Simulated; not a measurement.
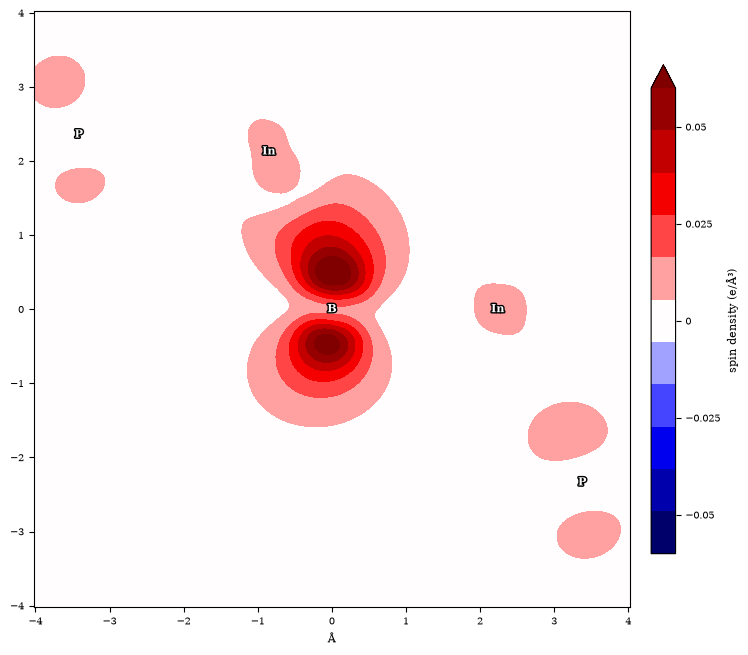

The picture shows: B on a phosphorus site in InP (54-site supercell, charge −1 at the neutral defect's positions). Spin density (up less down): a map on a plane through the defect site (centre) and two of its neighbours; periodic copies of the defect may show near the edges.

Host space group F-43m; k mesh 1×1×1 (Γ alone, too coarse to place levels well against the band edges), Gaussian smearing of 0.05 eV; spin-polarised; the charge is compensated by a uniform background, with no correction for the cell's size. The defect started at one place with small seeded moments; other sites and spin states weren't tried.

Theory: DFT PBE, scalar-relativistic, plane waves, PAW.

The plotted fields are those of the smooth pseudo-waves, so they aren't physical inside the PAW spheres.

### What does the spin density show?

The supercell carries 1.0 μB. The unpaired spin is localised: about 65 % of it stands above the even share that like atoms far from the site hold, and about 35 % lies on the five atoms within 2.4 Å of the site, out of 54. The largest shares are on the B atom at the site (20 %) and six P atoms 4.1 Å from the site (30 % together). Shares are sums over atomic cells sized by the Bader volumes, so neighbours' cells catch the tails of the central atom's orbitals, and their own moments can be near zero or opposite.

Run times: 2.6 min (charged defect) and 8 s (perfect supercell), on 8 threads of AMD EPYC 7R43 64-Core Processor (Zen 3), on a shared host.
